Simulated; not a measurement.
K₃LuSi₂O₇: band-structure calculation (part 2 of 3)

K₃LuSi₂O₇ (26 atoms in the cell); DFT PBEsol, spin-orbit coupling, plane waves, PAW; cutoff 420 eV, 6×6×2 k-mesh, Gaussian smearing of 0.02 eV. The structure derives from an entry of the Crystallography Open Database.

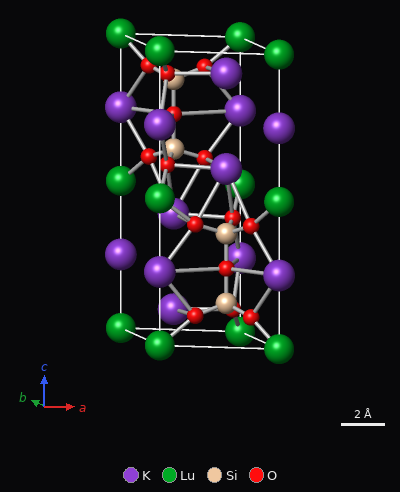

Figure 1. The input geometry (ball-and-stick view of the cell of the calculation, seen slightly off an axis). An atom can appear more than once, as a periodic image.

Output, continued:
```
  k-point 0: bands = ["-47.2663", "-47.2663", "-47.2663", "-47.2663", "-23.1196", "-23.1196", "-23.1187", "-23.1187", "-22.3740", "-22.3740", "-22.3713", "-22.3713", "-22.3552", "-22.3552", "-22.3527", "-22.3527", "-22.2090", "-22.2090", "-22.2085", "-22.2085", "-16.5313", "-16.5313", "-16.5288", "-16.5288", "-16.5016", "-16.5016", "-16.5015", "-16.5015", "-13.1715", "-13.1715", "-13.1056", "-13.1056", "-12.1295", "-12.1295", "-11.7876", "-11.7876", "-11.5906", "-11.5906", "-11.3027", "-11.3027",
      "-10.8914", "-10.8914", "-10.8881", "-10.8881", "-10.8706", "-10.8706", "-10.8677", "-10.8677", "-10.6816", "-10.6816", "-10.6545", "-10.6545", "-10.5480", "-10.5480", "-10.5256", "-10.5256", "-6.2697", "-6.2697", "-6.2521", "-6.2521", "-6.1677", "-6.1677", "-6.1620", "-6.1620", "-6.0314", "-6.0314", "-6.0050", "-6.0050", "-6.0009", "-6.0009", "-5.9674", "-5.9674", "-5.9623", "-5.9623", "-5.9322", "-5.9322", "-5.9178", "-5.9178", "-5.8947", "-5.8947",
      "-5.8825", "-5.8825", "-5.8578", "-5.8578", "-5.7331", "-5.7331", "-5.7222", "-5.7222", "-5.6876", "-5.6876", "-5.6690", "-5.6690", "-2.2794", "-2.2794", "-1.9995", "-1.9995", "-0.3412", "-0.3412", "0.5466", "0.5466", "0.6739", "0.6739", "1.2303", "1.2303", "1.2478", "1.2478", "1.2592", "1.2592", "1.6023", "1.6023", "1.6893", "1.6893", "1.7043", "1.7043", "1.7121", "1.7121", "2.2074", "2.2074", "2.3389", "2.3389",
      "2.6410", "2.6410", "2.9939", "2.9939", "3.0077", "3.0077", "3.0151", "3.0151", "3.0489", "3.0489", "3.0570", "3.0570", "3.1681", "3.1681", "3.1710", "3.1710", "3.2041", "3.2041", "3.2281", "3.2281", "3.2967", "3.2967", "3.2993", "3.2993", "3.3747", "3.3747", "3.4447", "3.4447", "3.4898", "3.4898", "3.4986", "3.4986", "3.5577", "3.5577", "3.8911", "3.8911", "3.8976", "3.8976", "4.1200", "4.1200",
      "4.1625", "4.1625", "4.3080", "4.3080", "4.5256", "4.5256", "4.5927", "4.5927", "4.6966", "4.6966", "4.7405", "4.7405", "4.8868", "4.8868", "4.9060", "4.9060", "4.9099", "4.9099", "4.9168", "4.9168", "4.9296", "4.9296", "5.0415", "5.0415", "5.1573", "5.1573", "5.2109", "5.2109", "5.2560", "5.2560", "5.2567", "5.2567", "5.3349", "5.3349", "5.3477", "5.3477", "5.4729", "5.4729", "5.4801", "5.4801",
      "5.5631", "5.5631", "5.5703", "5.5703", "9.2881", "9.2881", "10.1011", "10.1011", "11.6410", "11.6410", "11.6616", "11.6616", "11.6981", "11.6981", "11.7153", "11.7153", "11.8384", "11.8384", "11.9423", "11.9423", "12.1162", "12.1162", "12.6667", "12.6667", "12.6809", "12.6809", "12.6921", "12.6921", "12.7071", "12.7071", "12.7710", "12.7710", "12.9964", "12.9964", "13.2003", "13.2003", "13.2741", "13.2741", "13.2776", "13.2776",
      "13.2785", "13.2785", "13.3965", "13.3965", "13.9481", "13.9481", "14.0093", "14.0093", "14.3993", "14.3993", "14.4353", "14.4353", "14.5267", "14.5267", "14.7635", "14.7635"]
  k-point 1: bands = ["-47.2663", "-47.2663", "-47.2663", "-47.2663", "-23.1191", "-23.1191", "-23.1191", "-23.1191", "-22.3727", "-22.3727", "-22.3727", "-22.3727", "-22.3538", "-22.3538", "-22.3538", "-22.3538", "-22.2087", "-22.2087", "-22.2087", "-22.2087", "-16.5300", "-16.5300", "-16.5300", "-16.5300", "-16.5016", "-16.5016", "-16.5016", "-16.5016", "-13.1406", "-13.1406", "-13.1406", "-13.1406", "-11.9984", "-11.9984", "-11.9984", "-11.9984", "-11.4046", "-11.4046", "-11.4046", "-11.4046",
      "-10.8815", "-10.8815", "-10.8815", "-10.8815", "-10.8782", "-10.8782", "-10.8782", "-10.8782", "-10.6677", "-10.6677", "-10.6677", "-10.6677", "-10.5365", "-10.5365", "-10.5365", "-10.5365", "-6.2617", "-6.2617", "-6.2617", "-6.2617", "-6.1652", "-6.1652", "-6.1652", "-6.1652", "-6.0193", "-6.0193", "-6.0193", "-6.0193", "-5.9807", "-5.9807", "-5.9807", "-5.9807", "-5.9528", "-5.9528", "-5.9528", "-5.9528", "-5.9049", "-5.9049", "-5.9049", "-5.9049",
      "-5.8672", "-5.8672", "-5.8672", "-5.8672", "-5.7276", "-5.7276", "-5.7276", "-5.7276", "-5.6782", "-5.6782", "-5.6782", "-5.6782", "-2.1539", "-2.1539", "-2.1539", "-2.1539", "-0.0028", "-0.0028", "-0.0028", "-0.0028", "1.0734", "1.0734", "1.0734", "1.0734", "1.3568", "1.3568", "1.3568", "1.3568", "1.3788", "1.3788", "1.3788", "1.3788", "2.0135", "2.0135", "2.0135", "2.0135", "2.1081", "2.1081", "2.1081", "2.1081",
      "2.7812", "2.7812", "2.7812", "2.7812", "3.0431", "3.0431", "3.0431", "3.0431", "3.0463", "3.0463", "3.0463", "3.0463", "3.1680", "3.1680", "3.1680", "3.1680", "3.2293", "3.2293", "3.2293", "3.2293", "3.2630", "3.2630", "3.2630", "3.2630", "3.4375", "3.4375", "3.4375", "3.4375", "3.4576", "3.4576", "3.4576", "3.4576", "3.8220", "3.8220", "3.8220", "3.8220", "3.9996", "3.9996", "3.9996", "3.9996",
      "4.2281", "4.2281", "4.2281", "4.2281", "4.6043", "4.6043", "4.6043", "4.6043", "4.6682", "4.6682", "4.6682", "4.6682", "4.7809", "4.7809", "4.7809", "4.7809", "4.9198", "4.9198", "4.9198", "4.9198", "5.1166", "5.1166", "5.1166", "5.1166", "5.1822", "5.1822", "5.1822", "5.1822", "5.2711", "5.2711", "5.2711", "5.2711", "5.2930", "5.2930", "5.2930", "5.2930", "5.4762", "5.4762", "5.4762", "5.4762",
      "5.5668", "5.5668", "5.5668", "5.5668", "9.6377", "9.6377", "9.6377", "9.6377", "11.7476", "11.7476", "11.7476", "11.7476", "11.7541", "11.7541", "11.7541", "11.7541", "11.9045", "11.9045", "11.9045", "11.9045", "12.2811", "12.2811", "12.2811", "12.2811", "12.6242", "12.6242", "12.6242", "12.6242", "12.6306", "12.6306", "12.6306", "12.6306", "13.2333", "13.2333", "13.2333", "13.2333", "13.4437", "13.4437", "13.4437", "13.4437",
      "13.4921", "13.4921", "13.4921", "13.4921", "13.9010", "13.9010", "13.9010", "13.9010", "13.9019", "13.9019", "13.9019", "13.9019", "14.5733", "14.5733", "14.5733", "14.5733"]
  k-point 2: bands = ["-47.2663", "-47.2663", "-47.2663", "-47.2663", "-23.1199", "-23.1199", "-23.1191", "-23.1191", "-22.3719", "-22.3719", "-22.3696", "-22.3696", "-22.3557", "-22.3557", "-22.3535", "-22.3535", "-22.2092", "-22.2092", "-22.2087", "-22.2087", "-16.5301", "-16.5301", "-16.5275", "-16.5275", "-16.5041", "-16.5041", "-16.5038", "-16.5038", "-13.1604", "-13.1604", "-13.1181", "-13.1181", "-12.0785", "-12.0785", "-11.8426", "-11.8426", "-11.5587", "-11.5587", "-11.3602", "-11.3602",
      "-10.8889", "-10.8889", "-10.8682", "-10.8682", "-10.8404", "-10.8404", "-10.8376", "-10.8376", "-10.7037", "-10.7037", "-10.6911", "-10.6911", "-10.5832", "-10.5832", "-10.5651", "-10.5651", "-6.2483", "-6.2483", "-6.2413", "-6.2413", "-6.1625", "-6.1625", "-6.1526", "-6.1526", "-6.0153", "-6.0153", "-6.0118", "-6.0118", "-5.9700", "-5.9700", "-5.9624", "-5.9624", "-5.9324", "-5.9324", "-5.9092", "-5.9092", "-5.9010", "-5.9010", "-5.8907", "-5.8907",
      "-5.8563", "-5.8563", "-5.8374", "-5.8374", "-5.7342", "-5.7342", "-5.7257", "-5.7257", "-5.6803", "-5.6803", "-5.6676", "-5.6676", "-2.2189", "-2.2189", "-2.0325", "-2.0325", "-0.1861", "-0.1861", "0.4440", "0.4440", "0.7398", "0.7398", "1.1408", "1.1408", "1.2667", "1.2667", "1.3658", "1.3658", "1.5358", "1.5358", "1.6632", "1.6632", "1.7296", "1.7296", "1.8770", "1.8770", "2.1243", "2.1243", "2.2991", "2.2991",
      "2.6844", "2.6844", "2.9583", "2.9583", "2.9947", "2.9947", "3.0225", "3.0225", "3.0535", "3.0535", "3.0711", "3.0711", "3.1448", "3.1448", "3.1816", "3.1816", "3.1996", "3.1996", "3.2128", "3.2128", "3.2846", "3.2846", "3.3043", "3.3043", "3.3591", "3.3591", "3.3995", "3.3995", "3.4278", "3.4278", "3.5671", "3.5671", "3.7718", "3.7718", "3.8543", "3.8543", "3.8959", "3.8959", "4.0848", "4.0848",
      "4.1525", "4.1525", "4.2469", "4.2469", "4.4397", "4.4397", "4.5286", "4.5286", "4.6642", "4.6642", "4.7072", "4.7072", "4.7557", "4.7557", "4.8163", "4.8163", "4.8382", "4.8382", "4.8862", "4.8862", "4.9528", "4.9528", "4.9785", "4.9785", "5.0510", "5.0510", "5.1152", "5.1152", "5.1218", "5.1218", "5.1910", "5.1910", "5.2801", "5.2801", "5.3106", "5.3106", "5.3608", "5.3608", "5.3979", "5.3979",
      "5.4757", "5.4757", "5.4862", "5.4862", "9.5654", "9.5654", "10.2508", "10.2508", "11.7041", "11.7041", "11.8360", "11.8360", "11.8508", "11.8508", "11.9198", "11.9198", "11.9638", "11.9638", "12.0853", "12.0853", "12.2609", "12.2609", "12.4042", "12.4042", "12.6678", "12.6678", "12.7413", "12.7413", "12.8935", "12.8935", "13.1085", "13.1085", "13.2188", "13.2188", "13.2924", "13.2924", "13.4122", "13.4122", "13.4721", "13.4721",
      "13.5444", "13.5444", "13.7126", "13.7126", "13.9777", "13.9777", "14.0711", "14.0711", "14.2396", "14.2396", "14.4409", "14.4409", "14.5504", "14.5504", "14.6049", "14.6049"]
  k-point 13: bands = ["-47.2663", "-47.2663", "-47.2663", "-47.2663", "-23.1207", "-23.1207", "-23.1207", "-23.1207", "-22.3623", "-22.3623", "-22.3611", "-22.3611", "-22.3600", "-22.3600", "-22.3588", "-22.3588", "-22.2097", "-22.2097", "-22.2097", "-22.2097", "-16.5241", "-16.5241", "-16.5239", "-16.5239", "-16.5130", "-16.5130", "-16.5124", "-16.5124", "-13.1480", "-13.1480", "-13.1328", "-13.1328", "-11.9409", "-11.9409", "-11.8826", "-11.8826", "-11.4493", "-11.4493", "-11.4083", "-11.4083",
      "-11.1130", "-11.1130", "-11.1129", "-11.1129", "-10.8164", "-10.8164", "-10.7979", "-10.7979", "-10.6994", "-10.6994", "-10.6686", "-10.6686", "-10.6054", "-10.6054", "-10.5980", "-10.5980", "-6.1899", "-6.1899", "-6.1820", "-6.1820", "-6.1565", "-6.1565", "-6.1552", "-6.1552", "-5.9988", "-5.9988", "-5.9852", "-5.9852", "-5.8958", "-5.8958", "-5.8890", "-5.8890", "-5.8801", "-5.8801", "-5.8749", "-5.8749", "-5.7870", "-5.7870", "-5.7809", "-5.7809",
      "-5.7796", "-5.7796", "-5.7781", "-5.7781", "-5.7441", "-5.7441", "-5.7409", "-5.7409", "-5.6612", "-5.6612", "-5.6589", "-5.6589", "-2.0869", "-2.0869", "-2.0656", "-2.0656", "0.4232", "0.4232", "0.4712", "0.4712", "1.0278", "1.0278", "1.0332", "1.0332", "1.0939", "1.0939", "1.1022", "1.1022", "1.5392", "1.5392", "1.5787", "1.5787", "1.9751", "1.9751", "1.9921", "1.9921", "2.1052", "2.1052", "2.1168", "2.1168",
      "2.8317", "2.8317", "2.8360", "2.8360", "3.0607", "3.0607", "3.0776", "3.0776", "3.0876", "3.0876", "3.0972", "3.0972", "3.1543", "3.1543", "3.1712", "3.1712", "3.1852", "3.1852", "3.2094", "3.2094", "3.2372", "3.2372", "3.3490", "3.3490", "3.4660", "3.4660", "3.4767", "3.4767", "3.5883", "3.5883", "3.6095", "3.6095", "3.6553", "3.6553", "3.6801", "3.6801", "3.8610", "3.8610", "4.0038", "4.0038",
      "4.0865", "4.0865", "4.1900", "4.1900", "4.2181", "4.2181", "4.2813", "4.2813", "4.3094", "4.3094", "4.3265", "4.3265", "4.4953", "4.4953", "4.5454", "4.5454", "4.6064", "4.6064", "4.6521", "4.6521", "4.6629", "4.6629", "4.7558", "4.7558", "4.7571", "4.7571", "4.8362", "4.8362", "4.8697", "4.8697", "4.8983", "4.8983", "5.0888", "5.0888", "5.1462", "5.1462", "5.2479", "5.2479", "5.2720", "5.2720",
      "5.2793", "5.2793", "5.3273", "5.3273", "10.7498", "10.7498", "10.7506", "10.7506", "11.9679", "11.9679", "12.0479", "12.0479", "12.3850", "12.3850", "12.3853", "12.3853", "12.5437", "12.5437", "12.7003", "12.7003", "12.7055", "12.7055", "12.7378", "12.7378", "12.8835", "12.8835", "12.8930", "12.8930", "13.6086", "13.6086", "13.6142", "13.6142", "13.7107", "13.7107", "13.7365", "13.7365", "14.0862", "14.0862", "14.1053", "14.1053",
      "14.1201", "14.1201", "14.1266", "14.1266", "14.1724", "14.1724", "14.1752", "14.1752", "14.3888", "14.3888", "14.4021", "14.4021", "14.7485", "14.7485", "14.7490", "14.7490"]
--- Löwdin populations: 26 sites ---
  site symbol       q [e]
     0      K      8.1241
     1      K      8.1241
     2      K      8.1164
     3      K      8.1164
     4      K      8.1164
     5      K      8.1164
     6     Lu     24.0884
     7     Lu     24.0884
     8     Si      2.4685
     9     Si      2.4685
    10     Si      2.4685
    11     Si      2.4685
    12      O      6.8415
    13      O      6.8415
    14      O      6.8415
    15      O      6.8415
    16      O      6.8415
    17      O      6.8415
    18      O      6.8415
    19      O      6.8415
    20      O      6.8415
    21      O      6.8415
    22      O      6.8415
    23      O      6.8415
    24      O      6.8153
    25      O      6.8153
  spilling = 0.007387 (of n_electrons = 204.000000)
```

File populations.tsv:
```
# site	symbol	l	j	q
# orbitals = lowdin
# n_electrons = 204.000000
# spilling = 0.007387
# projection_atom_Lu: [Kr 4d10] 4f14 5s2 5p6 5d1 6s2
0	K	0_3S	0.5	1.977758
0	K	0_4S	0.5	0.173830
0	K	1_3P	0.5	1.990822
0	K	1_3P	1.5	3.981720
1	K	0_3S	0.5	1.977758
1	K	0_4S	0.5	0.173830
1	K	1_3P	0.5	1.990822
1	K	1_3P	1.5	3.981720
2	K	0_3S	0.5	1.972303
2	K	0_4S	0.5	0.184196
2	K	1_3P	0.5	1.986622
2	K	1_3P	1.5	3.973313
3	K	0_3S	0.5	1.972303
3	K	0_4S	0.5	0.184196
3	K	1_3P	0.5	1.986622
3	K	1_3P	1.5	3.973313
4	K	0_3S	0.5	1.972303
4	K	0_4S	0.5	0.184196
4	K	1_3P	0.5	1.986622
4	K	1_3P	1.5	3.973313
5	K	0_3S	0.5	1.972303
5	K	0_4S	0.5	0.184196
5	K	1_3P	0.5	1.986622
5	K	1_3P	1.5	3.973313
6	Lu	0_5S	0.5	1.978255
6	Lu	0_6S	0.5	0.372172
6	Lu	1_5P	0.5	1.995582
6	Lu	1_5P	1.5	3.986367
6	Lu	2_5D	1.5	0.702636
6	Lu	2_5D	2.5	1.060283
6	Lu	3_4F	2.5	5.997731
6	Lu	3_4F	3.5	7.995335
7	Lu	0_5S	0.5	1.978255
7	Lu	0_6S	0.5	0.372172
7	Lu	1_5P	0.5	1.995582
7	Lu	1_5P	1.5	3.986367
7	Lu	2_5D	1.5	0.702636
7	Lu	2_5D	2.5	1.060283
7	Lu	3_4F	2.5	5.997731
7	Lu	3_4F	3.5	7.995335
8	Si	0_3S	0.5	0.733523
8	Si	1_3P	0.5	0.578850
8	Si	1_3P	1.5	1.156089
9	Si	0_3S	0.5	0.733523
9	Si	1_3P	0.5	0.578850
9	Si	1_3P	1.5	1.156089
10	Si	0_3S	0.5	0.733523
10	Si	1_3P	0.5	0.578850
10	Si	1_3P	1.5	1.156089
11	Si	0_3S	0.5	0.733523
11	Si	1_3P	0.5	0.578850
11	Si	1_3P	1.5	1.156089
12	O	0_2S	0.5	1.670963
12	O	1_2P	0.5	1.725333
12	O	1_2P	1.5	3.445205
13	O	0_2S	0.5	1.670963
13	O	1_2P	0.5	1.725333
13	O	1_2P	1.5	3.445205
14	O	0_2S	0.5	1.670963
14	O	1_2P	0.5	1.725333
14	O	1_2P	1.5	3.445205
15	O	0_2S	0.5	1.670963
15	O	1_2P	0.5	1.725333
15	O	1_2P	1.5	3.445205
16	O	0_2S	0.5	1.670963
16	O	1_2P	0.5	1.725333
16	O	1_2P	1.5	3.445205
17	O	0_2S	0.5	1.670963
17	O	1_2P	0.5	1.725333
17	O	1_2P	1.5	3.445205
18	O	0_2S	0.5	1.670963
18	O	1_2P	0.5	1.725333
18	O	1_2P	1.5	3.445205
19	O	0_2S	0.5	1.670963
19	O	1_2P	0.5	1.725333
19	O	1_2P	1.5	3.445205
20	O	0_2S	0.5	1.670963
20	O	1_2P	0.5	1.725333
20	O	1_2P	1.5	3.445205
21	O	0_2S	0.5	1.670963
21	O	1_2P	0.5	1.725333
21	O	1_2P	1.5	3.445205
22	O	0_2S	0.5	1.670963
22	O	1_2P	0.5	1.725333
22	O	1_2P	1.5	3.445205
23	O	0_2S	0.5	1.670963
23	O	1_2P	0.5	1.725333
23	O	1_2P	1.5	3.445205
24	O	0_2S	0.5	1.608206
24	O	1_2P	0.5	1.736462
24	O	1_2P	1.5	3.470595
25	O	0_2S	0.5	1.608206
25	O	1_2P	0.5	1.736462
25	O	1_2P	1.5	3.470595
```

The PBEsol single point with spin-orbit coupling behind this (26 atoms in its input) took 19 min (wall time) on 8 threads of Arm Neoverse V1, with a peak memory of 16 GiB. The command was `dft run input.yaml --threads 8 --pin off --max-ram 22528MiB --backend cpu --events-out ev --progress --plain --runs-dir out`. The host was shared, and the program was a development build.
